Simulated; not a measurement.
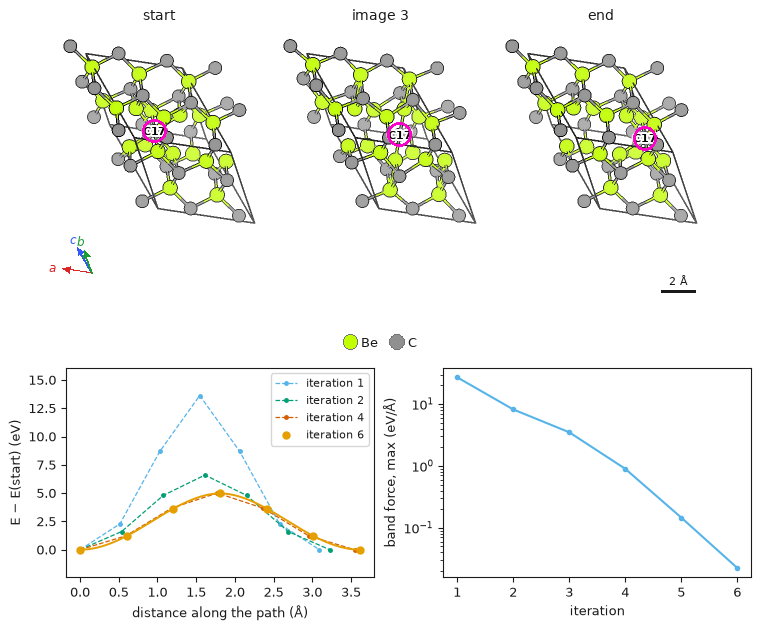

NEB run on a defect cell of composition Be₁₆C₇ (cell charge +4) with a C vacancy (23 atoms in the cell). Images are numbered from 0 (start) to 6 (end). The plot follows the band through its iterations. The picture is a ball-and-stick view of the reduced simulation cell (origin moved), seen from a free direction. The moving atom is ringed, with any periodic copies. Lengths and directions refer to the drawn axes. Bonds to atoms that aren't drawn are left out.

Theory: DFT PBE, scalar-relativistic, plane waves, PAW.

The input:
```yaml
crystal:
  lattice:
    - [-4.3284802126, -4.3284802126, 0.0]
    - [-4.3284802126, 0.0, -4.3284802126]
    - [0.0, -4.3284802126, -4.3284802126]
  atoms:
    - { symbol: Be, position: [0.3781986101, 0.3781986101, 0.3654041698] }
    - { symbol: Be, position: [0.8629883706, 0.4110348881, 0.3629883706] }
    - { symbol: Be, position: [0.4110348881, 0.8629883706, 0.3629883706] }
    - { symbol: Be, position: [0.8629883706, 0.8629883706, 0.3629883706] }
    - { symbol: Be, position: [0.3781986101, 0.3781986101, 0.8781986101] }
    - { symbol: Be, position: [0.8654041698, 0.3781986101, 0.8781986101] }
    - { symbol: Be, position: [0.3781986101, 0.8654041698, 0.8781986101] }
    - { symbol: Be, position: [0.8629883706, 0.8629883706, 0.9110348881] }
    - { symbol: Be, position: [0.1370116294, 0.1370116294, 0.0889651119] }
    - { symbol: Be, position: [0.6218013899, 0.1345958302, 0.1218013899] }
    - { symbol: Be, position: [0.1345958302, 0.6218013899, 0.1218013899] }
    - { symbol: Be, position: [0.6218013899, 0.6218013899, 0.1218013899] }
    - { symbol: Be, position: [0.1370116294, 0.1370116294, 0.6370116294] }
    - { symbol: Be, position: [0.5889651119, 0.1370116294, 0.6370116294] }
    - { symbol: Be, position: [0.1370116294, 0.5889651119, 0.6370116294] }
    - { symbol: Be, position: [0.6218013899, 0.6218013899, 0.6345958302] }
    - { symbol: C, position: [0.5, 0.0, 0.5] }
    - { symbol: C, position: [0.0, 0.5, 0.5] }
    - { symbol: C, position: [0.5, 0.5, 0.5] }
    - { symbol: C, position: [0.0, 0.0, 1.0] }
    - { symbol: C, position: [0.5, 0.0, 1.0] }
    - { symbol: C, position: [0.0, 0.5, 1.0] }
    - { symbol: C, position: [0.5, 0.5, 1.0] }
total_charge: 4
basis:
  ecutwfc: 420
kpoints:
  mp_grid: { grid: [4, 4, 4] }
hamiltonian:
  xc: pbe
scf:
  occupations: { method: gaussian, width: 0.05 }
output:
  forces: true
neb:
  images: 5
  f_tol: 0.05
  max_iterations: 60
  order_check: false
  final_atoms:
    - { symbol: Be, position: [0.3629883073, 0.411035078, 0.3629883073] }
    - { symbol: Be, position: [0.8781986204, 0.3781986204, 0.3654041387] }
    - { symbol: Be, position: [0.3629883073, 0.8629883073, 0.3629883073] }
    - { symbol: Be, position: [0.911035078, 0.8629883073, 0.3629883073] }
    - { symbol: Be, position: [0.3654041387, 0.3781986204, 0.8781986204] }
    - { symbol: Be, position: [0.8781986204, 0.3781986204, 0.8781986204] }
    - { symbol: Be, position: [0.3629883073, 0.8629883073, 0.911035078] }
    - { symbol: Be, position: [0.8781986204, 0.8654041387, 0.8781986204] }
    - { symbol: Be, position: [0.1218013796, 0.1345958613, 0.1218013796] }
    - { symbol: Be, position: [0.6370116927, 0.1370116927, 0.088964922] }
    - { symbol: Be, position: [0.1218013796, 0.6218013796, 0.1218013796] }
    - { symbol: Be, position: [0.6345958613, 0.6218013796, 0.1218013796] }
    - { symbol: Be, position: [0.088964922, 0.1370116927, 0.6370116927] }
    - { symbol: Be, position: [0.6370116927, 0.1370116927, 0.6370116927] }
    - { symbol: Be, position: [0.1218013796, 0.6218013796, 0.6345958613] }
    - { symbol: Be, position: [0.6370116927, 0.588964922, 0.6370116927] }
    - { symbol: C, position: [0.0, 0.0, 0.5] }
    - { symbol: C, position: [0.0, 0.5, 0.5] }
    - { symbol: C, position: [0.5, 0.5, 0.5] }
    - { symbol: C, position: [0.0, 0.0, 1.0] }
    - { symbol: C, position: [0.5, 0.0, 1.0] }
    - { symbol: C, position: [0.0, 0.5, 1.0] }
    - { symbol: C, position: [0.5, 0.5, 1.0] }
  climbing: false
```

Command:
```bash
dft run input.yaml --threads 4 --pin off --max-ram 9216MiB --backend cpu --events-out ev --progress --plain --runs-dir out
```

How did the profile develop, and is the result final?

The run is converged, with reservations. The band converged in 6 iterations. The largest component of the band force went from 27 to 0.022 eV/Å. No image climbed, so unless symmetry puts the highest image on the saddle point, the true maximum along this path can be higher. The first iteration put the highest image at 13.63 eV. The barrier is about 4.97 eV in both directions, with image 3 at the top; the ends have the same energy.

Limits of the set-up: the periodic images lie only 6.1 Å apart, so the values are limited by the cell's size; the cell is charged, on a uniform background, and energies carry no finite-size correction.

The run took 5.3 min on 4 threads of Arm Neoverse V1 (shared host), peak memory 1.7 GiB.
